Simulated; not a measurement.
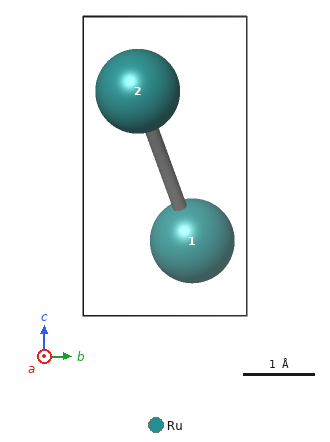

*The input geometry (ball-and-stick view of the cell of the calculation, along the a axis; atoms are numbered from 1 in the order of the input).*

Near neighbours in the crystal (not all of them lie inside the picture): Ru has 12 Ru at 2.62 to 2.67 Å.

# Geometry relaxation, with input and output: Ru

System: Ru (2 atoms in the cell).
Method: DFT LDA, scalar-relativistic, plane waves, PAW, no spin polarisation.

The structure derives from an entry of the Crystallography Open Database. Figures and captions count atoms from 1; the log counts them from 0 in places.

**Output**
```
Engine: dft, aarch64-unknown-linux-gnu
Pseudopotentials: kind: paw
Pseudopotential: Ru, paw, valence charge 16, recommended cutoff 420 eV (normal), Ru.paw
Functional definition: SPW92
  exchange = slater_x
  correlation = pw_c
Crystal: 2 atoms, lattice volume = 26.158 Å³
Basis set: ecut = 420 eV, 537 PW (Γ)
Bands: 20, of which v1, the nominal top of the filled ones, is band 16 counted from 1 (15 counted from 0)
Symmetry: 24 space group operations
Space group: P63/mmc (ITA 194), of the structure as read, at distance tolerance 3.0e-5 Å
k-points: 222 of 3240
Non-local potential: Ru, projectors of the file, l = 0: 3, l = 1: 2, l = 2: 2, l = 3: 1
PAW form: soft (Blöchl's): semilocal exchange-correlation on the pseudo side does not see the compensation charge
PAW frozen core: Ru, regenerated for the run's functional, and the local potential with it (the file was generated under x = pbe(κ = 0.804, μ = 0.2195149727645171), c = pbe(β = 0.06672455060314922))
PAW one-centre angular grid: Ru, 590 points (default); XC on 64 Gauss nodes
Initial density: superposition of atomic densities (neutral atoms: chi_scale 0, normalization atom), corrected by the library's trained network
Initial wavefunctions: pseudopotential atomic-orbital guess
Functional: x = slater, c = lda
SCF iter   1: F=—  HF=-11516.595084 eV  |F-HF|=—  |Δ(HF+E_count)|=         —  Δρ=1.01e-2  dr2=1.15e-2  ethr=1.77e-3  ⟨swp⟩=5.0  Hψ=17283  notcnv=0
preconditioner: auto → none  [metal: Δε(μ)=0.001 eV  Ē_g=6.156 eV  σ=0.100 eV  W_gap=0.01  n_scr=8 (ndim 8)  ℏωp=29.0 eV  f_vac=0.000  D(μ)=1.71/eV (n_scr^D=22)  sad-step TF]
SCF iter   2: F=—  HF=-11516.593957 eV  |F-HF|=—  |Δ(HF+E_count)|=   1.13e-3  Δρ=5.42e-3  dr2=2.95e-3  ethr=3.60e-5  ⟨swp⟩=2.8  Hψ=8542  notcnv=0
SCF iter   3: F=—  HF=-11516.593618 eV  |F-HF|=—  |Δ(HF+E_count)|=   3.39e-4  Δρ=3.45e-4  dr2=1.23e-5  ethr=9.23e-6  ⟨swp⟩=2.0  Hψ=6102  notcnv=0
SCF iter   4: F=—  HF=-11516.593625 eV  |F-HF|=—  |Δ(HF+E_count)|=   7.58e-6  Δρ=8.28e-5  dr2=9.00e-7  ethr=3.85e-8  ⟨swp⟩=2.0  Hψ=7961  notcnv=0
iter 5 did not close the SCF: its close was put off for the readings that it lacked (scf_convergence_deferred on its scf_iter line)
SCF iter   5: F=-11516.593625 eV  HF=-11516.593625 eV  |F-HF|=1.88e-8  |Δ(HF+E_count)|=   3.64e-7  Δρ=1.67e-5  dr2=2.78e-8  ethr=2.81e-9  ⟨swp⟩=2.0  Hψ=7868  notcnv=0
SCF iter   6: F=-11516.593625 eV  HF=-11516.593625 eV  |F-HF|=8.68e-10  |Δ(HF+E_count)|=   1.05e-8  Δρ=4.66e-6  dr2=2.04e-9  ethr=8.67e-11  ⟨swp⟩=6.1  Hψ=27561  notcnv=0
SCF 1 converged in 6 iterations: F = -11516.593625 eV  dr2 = 2.04e-9
  greatest PAW one-centre occupation: 0.999 electrons in one spin orbital (limit 2), on the Ru atom at site 1 (counted from 0), in its partial waves of l = 0
relax step   1: F+E_penalty+E_count = -11516.59362545 eV  Δ(F+E_penalty+E_count) = +0.000e0 eV  max|allowed force component| = 4.395e-17 eV/Å  Δτ_max = 0.0000 Å  P = +0.143 GPa  Ω = 26.158 Å³  (6 SCF iters, dr2 threshold 1.00e-7 eV, accepted)
Crystal: 2 atoms, lattice volume = 26.181 Å³
Initial density: handed on by an earlier stage of this run
Initial wavefunctions: those handed on with the density
iter 1 solved again at ethr=1.52e-8 eV; its pass at ethr=3.10e-3 eV (dr2=4.86e-6 eV) is discarded
SCF iter   1: F=—  HF=-11516.593633 eV  |F-HF|=—  |Δ(HF+E_count)|=         —  Δρ=1.21e-4  dr2=2.05e-6  ethr=1.52e-8  ⟨swp⟩=3.2  Hψ=23608  notcnv=0
preconditioner: auto → none  [metal: Δε(μ)=0.014 eV  Ē_g=6.135 eV  σ=0.100 eV  W_gap=0.08  n_scr=8 (ndim 8)  ℏωp=29.0 eV  f_vac=0.000  D(μ)=1.72/eV (n_scr^D=22)]
SCF iter   2: F=—  HF=-11516.593632 eV  |F-HF|=—  |Δ(HF+E_count)|=   5.20e-7  Δρ=5.13e-5  dr2=2.56e-7  ethr=6.42e-9  ⟨swp⟩=2.1  Hψ=5960  notcnv=0
iter 3 did not close the SCF: its close was put off for the readings that it lacked (scf_convergence_deferred on its scf_iter line)
SCF iter   3: F=-11516.593632 eV  HF=-11516.593632 eV  |F-HF|=5.40e-9  |Δ(HF+E_count)|=   3.91e-8  Δρ=1.03e-5  dr2=1.44e-8  ethr=7.99e-10  ⟨swp⟩=1.6  Hψ=6101  notcnv=0
iter 4 did not close the SCF: its close was put off for the readings that it lacked (scf_convergence_deferred on its scf_iter line)
SCF iter   4: F=-11516.593632 eV  HF=-11516.593632 eV  |F-HF|=7.28e-12  |Δ(HF+E_count)|=   1.86e-9  Δρ=1.59e-6  dr2=1.45e-10  ethr=4.50e-11  ⟨swp⟩=2.0  Hψ=6198  notcnv=0
iter 5 did not close the SCF: its close was put off for the readings that it lacked (scf_convergence_deferred on its scf_iter line)
SCF iter   5: F=-11516.593632 eV  HF=-11516.593632 eV  |F-HF|=3.64e-12  |Δ(HF+E_count)|=  1.46e-11  Δρ=2.56e-7  dr2=3.58e-12  ethr=1.00e-12  ⟨swp⟩=1.9  Hψ=5148  notcnv=0
SCF iter   6: F=-11516.593632 eV  HF=-11516.593632 eV  |F-HF|=0.00e0  |Δ(HF+E_count)|=    0.00e0  Δρ=3.48e-8  dr2=9.75e-14  ethr=1.00e-12  ⟨swp⟩=4.0  Hψ=18479  notcnv=0
SCF 2 converged in 6 iterations: F = -11516.593632 eV  dr2 = 9.75e-14
relax step   2: F+E_penalty+E_count = -11516.59363197 eV  Δ(F+E_penalty+E_count) = -6.523e-6 eV  max|allowed force component| = 0.000e0 eV/Å  Δτ_max = 0.0000 Å  P = -0.162 GPa  Ω = 26.181 Å³  energy of the carried Pulay correction = -4.637e-6 eV  (6 SCF iters, dr2 threshold 1.87e-7 eV, accepted)
Crystal: 2 atoms, lattice volume = 26.169 Å³
iter 1 solved again at ethr=2.26e-9 eV; its pass at ethr=3.10e-3 eV (dr2=7.23e-7 eV) is discarded
SCF iter   1: F=—  HF=-11516.593646 eV  |F-HF|=—  |Δ(HF+E_count)|=         —  Δρ=5.05e-5  dr2=3.92e-7  ethr=2.26e-9  ⟨swp⟩=3.2  Hψ=23609  notcnv=0
preconditioner: auto → none  [metal: Δε(μ)=0.009 eV  Ē_g=6.139 eV  σ=0.100 eV  W_gap=0.05  n_scr=8 (ndim 8)  ℏωp=29.0 eV  f_vac=0.000  D(μ)=1.72/eV (n_scr^D=22)]
iter 2 did not close the SCF: its close was put off for the readings that it lacked (scf_convergence_deferred on its scf_iter line)
SCF iter   2: F=-11516.593646 eV  HF=-11516.593646 eV  |F-HF|=8.36e-9  |Δ(HF+E_count)|=   9.77e-8  Δρ=2.17e-5  dr2=4.51e-8  ethr=1.22e-9  ⟨swp⟩=2.0  Hψ=6014  notcnv=0
iter 3 did not close the SCF: its close was put off for the readings that it lacked (scf_convergence_deferred on its scf_iter line)
SCF iter   3: F=-11516.593646 eV  HF=-11516.593646 eV  |F-HF|=8.35e-10  |Δ(HF+E_count)|=   6.18e-9  Δρ=4.64e-6  dr2=2.78e-9  ethr=1.41e-10  ⟨swp⟩=1.4  Hψ=5688  notcnv=0
iter 4 did not close the SCF: its close was put off for the readings that it lacked (scf_convergence_deferred on its scf_iter line)
SCF iter   4: F=-11516.593646 eV  HF=-11516.593646 eV  |F-HF|=3.64e-12  |Δ(HF+E_count)|=  2.31e-10  Δρ=6.10e-7  dr2=2.08e-11  ethr=8.69e-12  ⟨swp⟩=2.0  Hψ=6218  notcnv=0
iter 5 did not close the SCF: its close was put off for the readings that it lacked (scf_convergence_deferred on its scf_iter line)
SCF iter   5: F=-11516.593646 eV  HF=-11516.593646 eV  |F-HF|=0.00e0  |Δ(HF+E_count)|=  7.28e-12  Δρ=8.34e-8  dr2=4.14e-13  ethr=1.00e-12  ⟨swp⟩=1.1  Hψ=4475  notcnv=0
SCF iter   6: F=-11516.593646 eV  HF=-11516.593646 eV  |F-HF|=0.00e0  |Δ(HF+E_count)|=  1.82e-12  Δρ=1.31e-8  dr2=1.83e-14  ethr=1.00e-12  ⟨swp⟩=3.2  Hψ=16970  notcnv=0
SCF 3 converged in 6 iterations: F = -11516.593646 eV  dr2 = 1.83e-14
relax step   3: F+E_penalty+E_count = -11516.59364563 eV  Δ(F+E_penalty+E_count) = -1.366e-5 eV  max|allowed force component| = 3.701e-17 eV/Å  Δτ_max = 0.0000 Å  P = -0.002 GPa  Ω = 26.169 Å³  energy of the carried Pulay correction = -2.287e-6 eV  (6 SCF iters, dr2 threshold 1.35e-7 eV, accepted)
Initial wavefunctions: pseudopotential atomic-orbital guess (no wavefunctions were taken with the density)
iter 1 solved again at ethr=1.27e-8 eV; its pass at ethr=3.10e-3 eV (dr2=4.06e-6 eV) is discarded
SCF iter   1: F=—  HF=-11516.593650 eV  |F-HF|=—  |Δ(HF+E_count)|=         —  Δρ=9.74e-7  dr2=4.02e-11  ethr=1.27e-8  ⟨swp⟩=3.1  Hψ=31499  notcnv=0
eigensolver tolerance schedule: the retry pair's looser diagonalisation over-reported the residual by 101027.89 of it (diagonalisation noise at 0.71 of the residual, at the tolerance the schedule requests for it); recorded, not acted on — ethr = c·dr2/N_el stays at c = 1.0e-1
preconditioner: auto → none  [metal: Δε(μ)=0.009 eV  Ē_g=6.138 eV  σ=0.100 eV  W_gap=0.05  n_scr=8 (ndim 8)  ℏωp=29.0 eV  f_vac=0.000  D(μ)=1.72/eV (n_scr^D=22)]
SCF iter   2: F=—  HF=-11516.593649 eV  |F-HF|=—  |Δ(HF+E_count)|=   5.91e-7  Δρ=5.14e-7  dr2=1.71e-11  ethr=1.00e-12  ⟨swp⟩=3.0  Hψ=11523  notcnv=0
iter 3 did not close the SCF: its close was put off for the readings that it lacked (scf_convergence_deferred on its scf_iter line)
SCF iter   3: F=-11516.593649 eV  HF=-11516.593649 eV  |F-HF|=0.00e0  |Δ(HF+E_count)|=  3.64e-12  Δρ=2.17e-7  dr2=1.27e-12  ethr=1.00e-12  ⟨swp⟩=1.0  Hψ=4440  notcnv=0
iter 4 did not close the SCF: its close was put off for the readings that it lacked (scf_convergence_deferred on its scf_iter line)
SCF iter   4: F=-11516.593649 eV  HF=-11516.593649 eV  |F-HF|=3.64e-12  |Δ(HF+E_count)|=    0.00e0  Δρ=8.54e-8  dr2=1.81e-13  ethr=1.00e-12  ⟨swp⟩=1.0  Hψ=4440  notcnv=0
iter 5 did not close the SCF: its close was put off for the readings that it lacked (scf_convergence_deferred on its scf_iter line)
SCF iter   5: F=-11516.593649 eV  HF=-11516.593649 eV  |F-HF|=1.82e-12  |Δ(HF+E_count)|=    0.00e0  Δρ=1.43e-8  dr2=2.13e-14  ethr=1.00e-12  ⟨swp⟩=1.0  Hψ=4440  notcnv=0
iter 6 did not close the SCF: its close was put off for the readings that it lacked (scf_convergence_deferred on its scf_iter line)
SCF iter   6: F=-11516.593649 eV  HF=-11516.593649 eV  |F-HF|=3.64e-12  |Δ(HF+E_count)|=    0.00e0  Δρ=5.04e-9  dr2=3.33e-15  ethr=1.00e-12  ⟨swp⟩=1.0  Hψ=4440  notcnv=0
SCF iter   7: F=-11516.593649 eV  HF=-11516.593649 eV  |F-HF|=0.00e0  |Δ(HF+E_count)|=    0.00e0  Δρ=2.36e-9  dr2=5.55e-16  ethr=1.00e-12  ⟨swp⟩=2.0  Hψ=12872  notcnv=0
SCF 4 converged in 7 iterations: F = -11516.593649 eV  dr2 = 5.55e-16
relax step   4: F+E_penalty+E_count = -11516.59364937 eV  Δ(F+E_penalty+E_count) = -3.745e-6 eV  max|allowed force component| = 4.163e-17 eV/Å  Δτ_max = 0.0000 Å  P = -0.002 GPa  Ω = 26.169 Å³  stress off target by 2.41e-3 GPa  SCF on the basis re-selected at this cell (its energy is not comparable with the rows above)  (7 SCF iters)
```

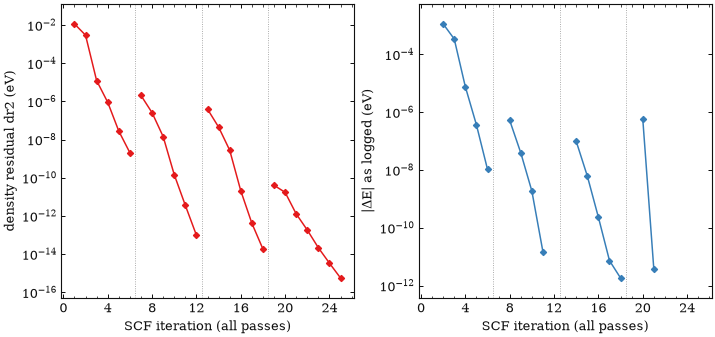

*Convergence of the self-consistent field: density residual dr2 and size of the energy change against the SCF iteration. The dotted lines part the SCF passes of the relaxation: geometry steps, rejected trials and re-solves on a re-selected basis.*

The passes take 6, 6, 6 and 7 iterations.

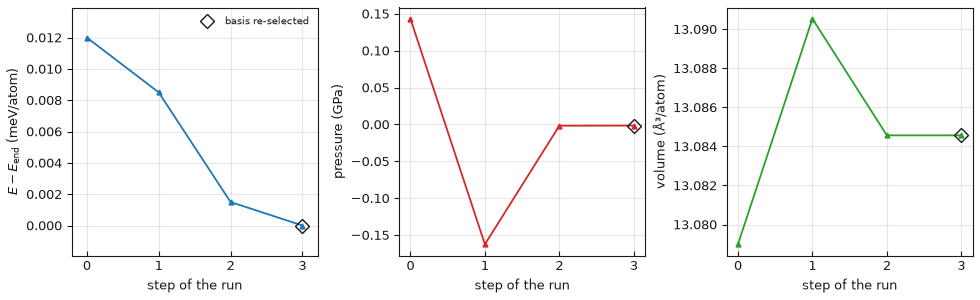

*Progress of the relaxation, step by step (the first geometry is step 0 here and step 1 in the log).*

No atom moves by more than 0.005 Å relative to the cell. The space group stays P6_3/mmc (No. 194). After 2 geometry steps the energy has fallen by next to nothing (0.0 meV per atom). All forces vanish by symmetry, so only the cell relaxes. The pressure goes from 0.14 to 0.00 GPa. A last SCF at the same geometry on a re-selected plane-wave basis shifts the energy by next to nothing (0.0 meV per atom). (Atoms are counted from 1 in the order of the input.)

```
basis re-selected at this cell: Δ(F+E_penalty+E_count) = -3.745e-6 eV, ΔP = +0.000 GPa vs the last step (what re-selecting the basis moved, of the pressure what is left beyond the Pulay correction that the steps carried, after the strain that the cell walked since its last selection, with what the two solves' SCF thresholds leave and, on support functions, any second-order correction that the steps lacked; it is no measure of the basis error at this ecutwfc). This SCF's stress stands 2.41e-3 GPa from its target on what of the cell is left free (relax.cell.stress_tol is 5.00e-2 GPa) and its largest allowed force component is 4.16e-17 eV/Å (relax.f_tol is 5.00e-3 eV/Å): within both
SCF converged after 7 iterations
Free energy (F): -11516.593649 eV
Harris-Foulkes:  -11516.593649 eV  (|F-HF|=0.00e0)
Internal energy: -11516.585051 eV  (E = F + TS)
E sigma→0 (E₀):  -11516.589350 eV
Entropy (-TS):   -0.008599 eV (-4.299 meV/atom)
Fermi energy:    24.288232 eV
--- Per-component energies (eV) ---
  E_band       = -83.454447
  E_kinetic    = 1031.621764
  E_local      = -2448.377814  (includes V_loc(G=0)·N_el)
  E_nonlocal   = 696.752380
  E_hartree    = 782.751560
  E_xc         = -380.363894
  E_vxc        = -479.497741  (∫ρ·V_xc dr)
  E_paw        = -6682.671612  (= ΣΔE_a)
  E_vpaw       = -449.455657  (= ΣTr[D̂ρ^β])
  E_aug_tail   = -0.000500  (compensation charges beyond the density's cutoff)
  E_ewald      = -4517.440305
  E_core_change = 1.143370  (= ΣΔE_core)
  E_smearing   = -0.008599  (= −TS)
  E_closure    = 0.000000  (closes the sum)
  Σ components = -11516.593649   (vs F -11516.593649, Δ=0.00e0)
--- Forces (eV/Å), atoms counted from 1 ---
  atom   1  Ru     0.00000000     0.00000000     0.00000000
  atom   2  Ru     0.00000000    -0.00000000     0.00000000
  max |Σ_I F_I| component: 1.85e-17 eV/Å
--- Stress (GPa, compression-positive) ---
       -0.001149      -0.000000       0.000000
        0.000000      -0.001149       0.000000
        0.000000       0.000000      -0.002409
  P = ⅓ Tr σ = -0.0016 GPa (-0.016 kbar)
--- Band table (eV; the first three rows and the last of 222) ---
  k-point 0: bands = ["-48.7762", "-48.5329", "-19.3970", "-18.3308", "-18.3308", "-18.1372", "-18.1372", "-18.0896", "16.0303", "17.7613", "21.5323", "21.5323", "21.7333", "22.2634", "22.2634", "22.8128", "22.8128", "25.5591", "25.5591", "25.6327"]
  k-point 1: bands = ["-48.7703", "-48.5389", "-19.3666", "-18.3261", "-18.3261", "-18.1420", "-18.1420", "-18.1234", "16.1476", "17.8022", "21.4590", "21.4590", "21.6735", "22.1917", "22.1917", "22.9807", "22.9807", "25.2440", "25.5686", "25.5686"]
  k-point 2: bands = ["-48.7533", "-48.5565", "-19.2778", "-18.3124", "-18.3124", "-18.2207", "-18.1558", "-18.1558", "16.4849", "17.9131", "21.3303", "21.3303", "21.5149", "22.0051", "22.0051", "23.3839", "23.3839", "24.2952", "25.5637", "25.5637"]
  k-point 221: bands = ["-48.5141", "-48.5141", "-19.1220", "-19.1220", "-18.8219", "-18.8219", "-18.3126", "-18.3126", "19.3282", "19.3282", "19.9579", "19.9579", "21.4507", "21.4507", "23.0311", "23.0311", "25.6005", "25.6005", "33.0506", "33.0506"]
--- Relaxed structure (3 steps of the walk, 3 accepted, 1 SCFs on fresh bases) ---
  F+E_penalty+E_count = -11516.59364937 eV   max|allowed force component| = 4.163e-17 eV/Å   (the final SCF, on the basis selected at the relaxed cell)
  cell:  # Å, volume = 26.1691 Å³
    - [2.673885589080094, 0.0, 0.0]
    - [-1.336942794540047, 2.3156528469564797, 0.0]
    - [0.0, 0.0, 4.226422868288775]
  atoms:
    - { symbol: Ru, position: [0.3333333333333333, 0.6666666666666666, 0.25] }
    - { symbol: Ru, position: [0.6666666666666665, 0.3333333333333333, 0.7500000000000001] }
```

**Trajectory as extended XYZ (Å, eV, eV/Å), 4 frames, from step=1 to step=4**
```
2
Lattice="2.6728 0.0000 0.0000 -1.3364 2.3147 0.0000 0.0000 0.0000 4.2281" Properties=species:S:1:pos:R:3:forces:R:3 step=1 energy=-11516.59362 pressure_GPa=0.14
Ru    0.0000    1.5431    1.0570    0.0000   0.0000   0.0000
Ru    1.3364    0.7716    3.1711    0.0000   0.0000   0.0000
2
Lattice="2.6747 0.0000 0.0000 -1.3374 2.3164 0.0000 0.0000 0.0000 4.2258" Properties=species:S:1:pos:R:3:forces:R:3 step=2 energy=-11516.59363 pressure_GPa=-0.16
Ru    0.0000    1.5442    1.0564    0.0000   0.0000   0.0000
Ru    1.3374    0.7721    3.1693    0.0000   0.0000   0.0000
2
Lattice="2.6739 0.0000 0.0000 -1.3369 2.3157 0.0000 0.0000 0.0000 4.2264" Properties=species:S:1:pos:R:3:forces:R:3 step=3 energy=-11516.59365 pressure_GPa=-0.00
Ru    0.0000    1.5438    1.0566    0.0000   0.0000   0.0000
Ru    1.3369    0.7719    3.1698    0.0000   0.0000   0.0000
2
Lattice="2.6739 0.0000 0.0000 -1.3369 2.3157 0.0000 0.0000 0.0000 4.2264" Properties=species:S:1:pos:R:3:forces:R:3 step=4 energy=-11516.59365 pressure_GPa=-0.00
Ru    0.0000    1.5438    1.0566    0.0000   0.0000   0.0000
Ru    1.3369    0.7719    3.1698    0.0000   0.0000   0.0000
```

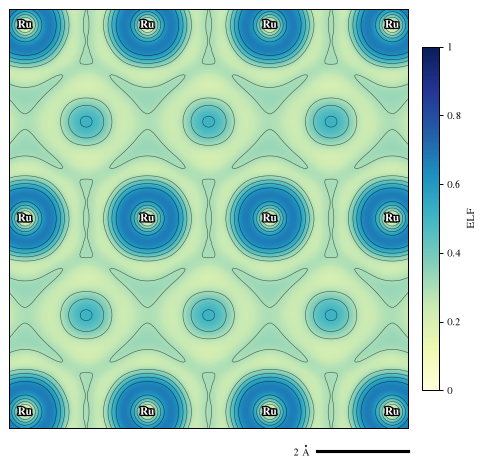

*ELF on the (010) plane of the conventional cell.*

The section cuts through Ru sites. Ru–Ru (2.67 Å): the ELF is about 0.30 at the midpoint (no localised pair between them). The strong features right at Ru lie inside the PAW spheres (semicore, d or f shells) and say nothing about bonding. The fields are those of the smooth PAW valence density.

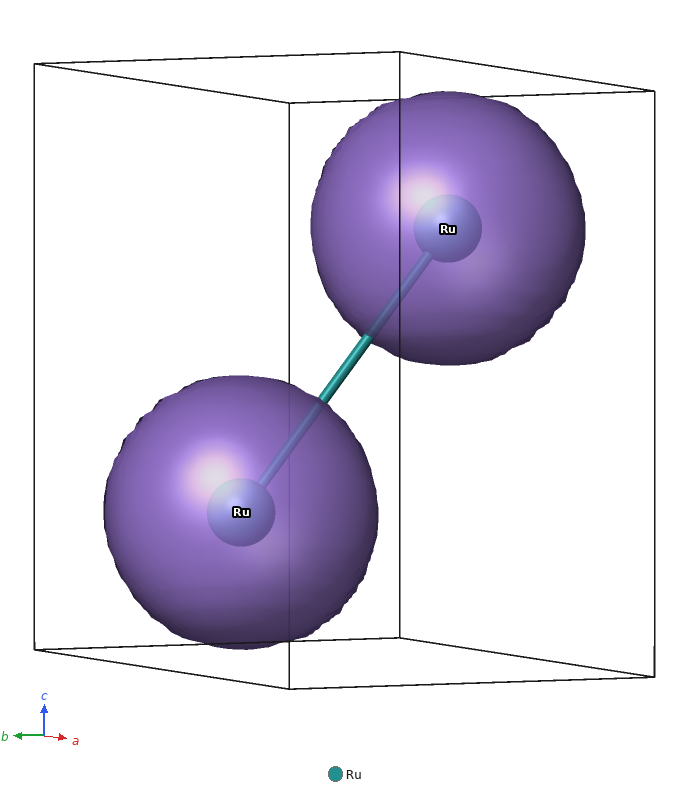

*Isosurface of the valence pseudo-density at 0.8 e/Å³ (purple), seen at an oblique angle. Sticks mark near contacts. The outline is the cell set on symmetry axes.*

At this value the density breaks into separate islands; it holds about 75 % of the electrons treated as valence (semicore included). It is pinched off along the Ru–Ru (2.62 Å) and Ru–Ru (2.67 Å) contacts. On the grid the lowest density along these lines, outside the cores, is 0.46 e/Å³ (Ru–Ru, 2.62 Å) and 0.41 e/Å³ (Ru–Ru, 2.67 Å).

This output came from the following input.

**The input**
```yaml
crystal:
  lattice:
    - [2.6727708254, 0.0, 0.0]
    - [-1.3363854127, 2.3146874333, 0.0]
    - [0.0, 0.0, 4.2281470137]
  atoms:
    - { symbol: Ru, position: [0.3333333333, 0.6666666667, 0.25] }
    - { symbol: Ru, position: [0.6666666667, 0.3333333333, 0.75] }
basis:
  ecutwfc: 420
kpoints:
  mp_grid: { grid: [18, 18, 10] }
hamiltonian:
  xc: lda
scf:
  occupations: { method: gaussian, width: 0.1 }
output:
  forces: true
  stress: true
  eigenvalues: true
  write_density: true
  write_potential: true
  elf: true
  volumetric_format: npy
relax:
  adjacent_minimum: "off"
  f_tol: 0.005
  max_steps: 80
  cell: { stress_tol: 0.05 }
```

Command:
```bash
dft run input.yaml --threads 1 --pin off --max-ram 2560MiB --backend cpu --events-out ev --progress --plain --runs-dir out
```

**Results in brief**

- outcome: converged
- space group (tolerance 0.01 Å): P6₃/mmc (194)
- electrons treated: 32
- free energy: −11516.5936 eV
- Fermi energy: 24.288 eV
- gap on the k-point mesh: none (metallic)
- pressure: 0.00 GPa
- final volume: 26.17 Å³
- largest force (length of the vector) at the end: under 0.001 eV/Å
- final cell: a = 2.674 Å, b = 2.674 Å, c = 4.226 Å, α = 90.00°, β = 90.00°, γ = 120.00°
- hardware: 1 thread of Arm Neoverse V2, 24 GiB of memory available, shared host
- wall time: 19 s
- peak memory: 0.37 GiB
